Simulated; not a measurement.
LaH₃

Input

```
crystal:
  lattice:
    - [0.0, 2.78647945, 2.78647945]
    - [2.78647945, 0.0, 2.78647945]
    - [2.78647945, 2.78647945, 0.0]
  atoms:
    - { symbol: La, position: [0.0, 0.0, 0.0] }
    - { symbol: H, position: [0.25, 0.25, 0.25] }
    - { symbol: H, position: [0.75, 0.75, 0.75] }
    - { symbol: H, position: [0.5, 0.5, 0.5] }
hamiltonian:
  xc: pbe
  pseudopotentials: { kind: paw }
kpoints:
  mp_grid: { grid: [6, 6, 6] }
scf:
  occupations: { method: fermi_dirac, width: 0.05 }
output:
  forces: true
  stress: true
  eigenvalues: true
  write_density: true
  write_potential: true
  elf: true
  volumetric_format: npy
relax:
  f_tol: 0.01
  max_steps: 40
  cell: { stress_tol: 0.05, p_target: 30.0 }
```

Run with:

```sh
dft run input.yaml --threads 2 --pin off --max-ram 5632MiB --backend cpu --events-out ev --progress --plain --runs-dir out
```

Below, planes, directions and counts refer to the conventional cell (a = 5.14 Å, b = 5.14 Å, c = 5.14 Å, α = 90.00°, β = 90.00°, γ = 90.00°).

The fields are those of the relaxed geometry.

Space group Fm-3m; a structure from a database of computed crystals, not necessarily the ambient phase; computed pressure about 30 GPa in this cell.

These are results of an electronic-structure code, Kohn-Sham DFT of a periodic cell, PBE, built-in PAW, not measurements.

Question: What can the converged valence pseudo-density and electron localisation function tell about the bonding?

Answer: La–H (2.22 Å): ρ at the midpoint is about 0.58 e/Å³; the ELF climbs to about 1 towards the hydrogen.
La–H (2.57 Å): ρ is about 0.27 e/Å³ halfway; the ELF climbs to about 1 towards the hydrogen.

Question: Metal or insulator at this level of theory?

Answer: It has no gap at the Fermi level in this calculation.

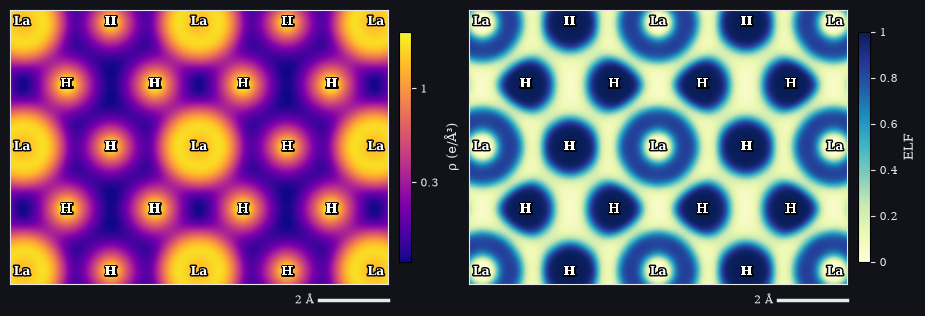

Computed valence pseudo-density and electron localisation function on the (110) plane of the conventional cell, in this order. 

The PBE cell relaxation behind this (4 atoms in its input) took 2.9 s on 2 threads of Arm Neoverse V2, with a peak memory of 0.3 GiB. The host was shared, and the program was a development build.
